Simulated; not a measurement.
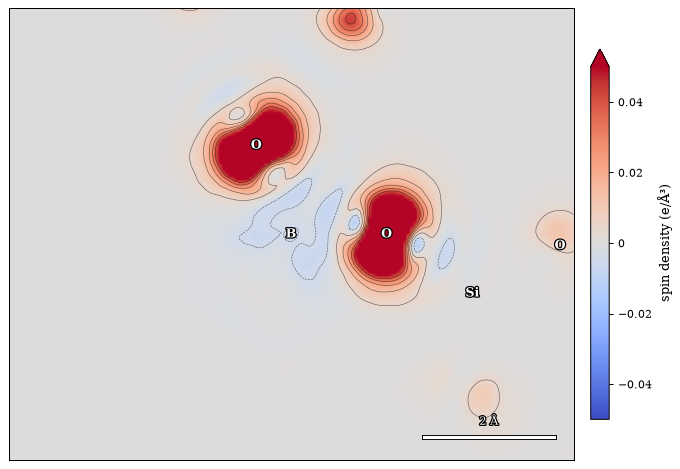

B on a silicon site in SiO2 (48-site supercell, relaxed). Spin density (up less down): a map on a plane through the defect site (centre) and two of its neighbours; periodic copies of the defect may show near the edges.

Host space group I-42d; k mesh 2×2×2, Gaussian smearing of 0.05 eV; spin-polarised. Periodic copies of the defect are only 9.5 Å apart, so its states may overlap. The defect started at one place with small seeded moments; other sites and spin states weren't tried.

Method: DFT PBE, scalar-relativistic, plane waves, PAW.

Core electrons are frozen (PAW), so the fields are smoothed inside the atomic spheres.

**What does the spin density show?**

The supercell carries 1.0 μB. The unpaired spin is localised: over 95 % of it stands above the even share that like atoms far from the site hold, and about 85 % lies on the five atoms within 1.5 Å of the site, out of 48. The largest shares are on four O atoms 1.5 Å from the site (85 % together). Shares are sums over atomic cells sized by the Bader volumes. Semilocal functionals tend to spread such a state over equivalent atoms; it may sit on fewer of them in truth. Semilocal functionals spread out holes in oxides and halides, where they can trap themselves on one or two anions.

Cost: 3 timed runs behind this (inputs of 48 atoms) took 5.2 s to 3.7 min of wall time each, on 4 threads of Intel Xeon Platinum 8488C (Sapphire Rapids). Launch command: `dft run input.yaml --threads 4 --pin off --max-ram 10240MiB --backend cpu --events-out ev --progress --plain --runs-dir out`. The hosts were shared, and the program was a development build.
